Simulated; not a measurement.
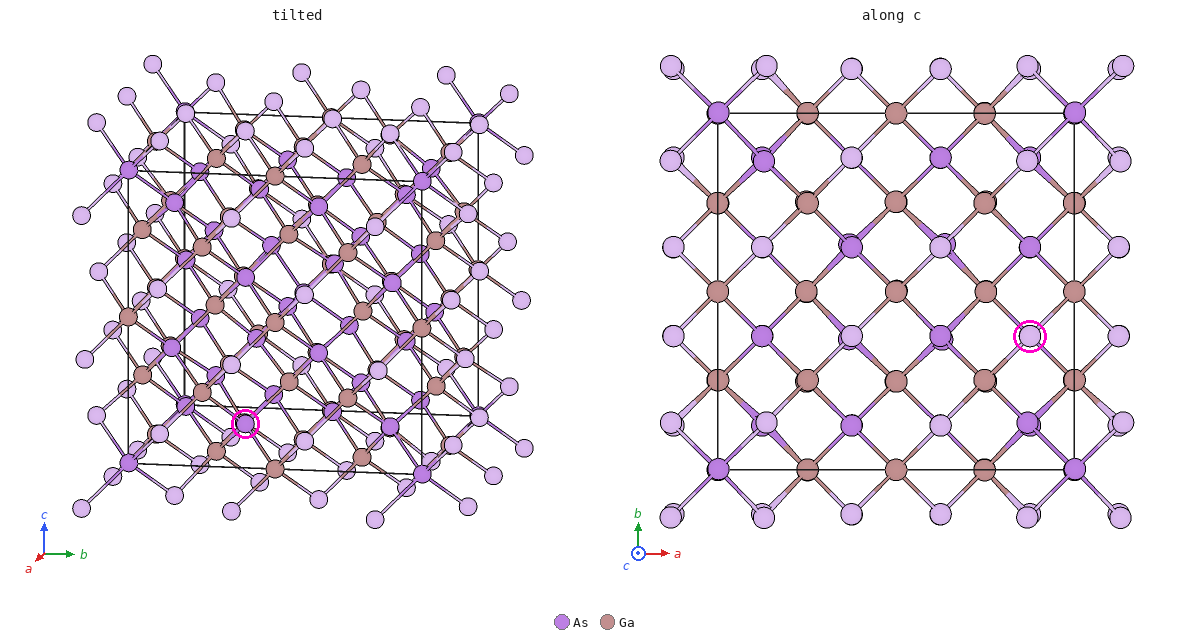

View slightly off an axis and along the c axis, drawn as a ball-and-stick model. The frame is the drawn cell (a repeat of the simulation cell); atoms at its boundary are shown with their periodic copies. Every bond is drawn to its end, so some atoms lie outside the box, in fainter colours.

Size of the cell: a = 11.21 Å, b = 11.21 Å, c = 11.21 Å, α = 90.00°, β = 90.00°, γ = 90.00°.

Contacts drawn as bonds: As–As up to 2.76 Å, As–Ga up to 3.04 Å (cut-off distances).

The composition is Ga15As17.

Question: What does the coordination shell of Ga look like?

Answer: Each Ga has four As in a tetrahedral arrangement at about 2.4 Å.

Question: What is the environment of the ringed atom?

Answer: It is an arsenic atom, bonded to four Ga in a tetrahedral arrangement at about 2.4 Å.

Question: What extended units do the bonds make?

Answer: The bonds build a three-dimensional framework.

Provenance: a structure listed in the Materials Project, repeated into a supercell with a point defect put in. Earlier steps of the study may have refined or changed the cell and positions. It was set up as input for a calculation with the program.

Time and hardware: the LDA relaxation behind this (32 atoms in its input) was stopped at its time limit after 47 min of wall time on 4 threads of Intel Xeon at 2.5 GHz (Skylake/Cascade Lake), with a peak memory of 7.1 GiB. The host was shared with other jobs. The program was a development build.
